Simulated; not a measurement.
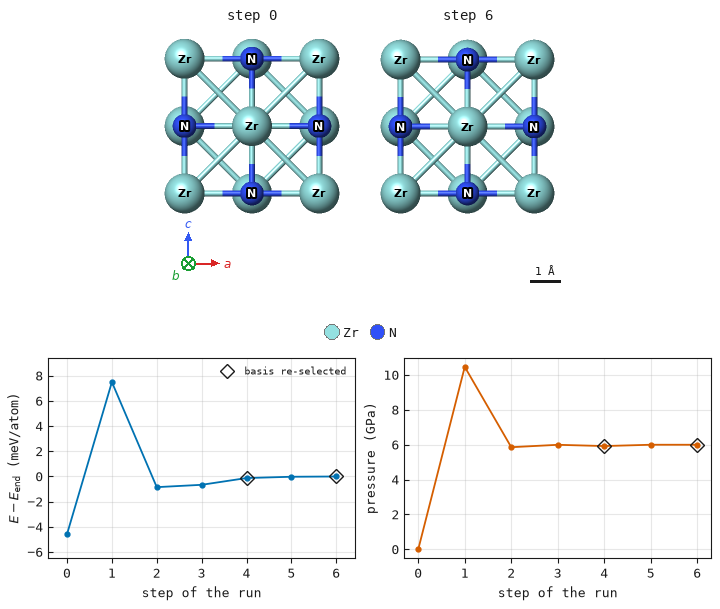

First and last geometry of a relaxation of solid ZrN (set up in Fm-3m), with the history of the run. Style: ball-and-stick. Shown: the conventional cell (4 times the calculation's cell), along the b axis. Lengths and directions refer to the drawn axes.

Case: relaxed at 6 GPa.

Theory: DFT PBEsol, scalar-relativistic, plane waves, PAW.

Input
```yaml
crystal:
  lattice:
    - [0.0, 2.276540574, 2.276540574]
    - [2.276540574, 0.0, 2.276540574]
    - [2.276540574, 2.276540574, 0.0]
  atoms:
    - { symbol: Zr, position: [0.0, 0.0, 0.0] }
    - { symbol: "N", position: [0.5, 0.5, 0.5] }
basis:
  ecutwfc: 420
kpoints:
  mp_grid: { grid: [16, 16, 16] }
hamiltonian:
  xc: pbesol
scf:
  occupations: { method: fermi_dirac, width: 0.15 }
output:
  forces: true
  stress: true
  eigenvalues: true
relax:
  adjacent_minimum: "off"
  f_tol: 0.001
  max_steps: 60
  cell: { stress_tol: 0.02, p_target: 6.0 }
```

Run as
```bash
dft run input.yaml --threads 1 --pin off --max-ram 3072MiB --backend cpu --events-out ev --progress --plain --runs-dir out
```

Q: What do the curves and the structures tell?

A: It converged. No atom moves by more than 0.005 Å relative to the cell. The drawn cell changes as follows: a = b = c 4.553 → 4.521 Å (−0.7 %); the volume changes by −2.1 %. Some distances before and after: Zr1–Zr1 3.220 → 3.197 Å, Zr1–N2 2.277 → 2.260 Å. The space group stays Fm-3m (No. 225). Over 4 accepted moves (6 points after the start) the energy rises by 4.6 meV per atom. With the target pressure of 6 GPa, the enthalpy E + pV changes by −4.8 meV per atom. All forces vanish by symmetry, so only the cell relaxes. Pressure: 0.00 GPa at the start and 6.00 GPa at the end. At 2 points the geometry stayed and the basis and grid were re-selected for the new cell (energy shift of 0.5 meV per atom at most each time).

```
step  E − E(0), meV/atom  pressure, GPa  volume, Å³/atom                      note
   0                0.00           0.00           11.798                          
   1               12.08          10.46           11.385                          
   2                3.73           5.86           11.558                          
   3                3.92           6.00           11.552                          
   4                4.45           5.92           11.552  same geometry, new basis
   5                4.56           6.00           11.549                          
   6                4.58           6.00           11.549  same geometry, new basis
```

Time and hardware: the PBEsol cell relaxation behind this (2 atoms in its input) took 7.8 s on one thread of AMD EPYC 9R45 (Zen 5), with a peak memory of 0.42 GiB. The host was shared, so the time is rough. The program was a development build.
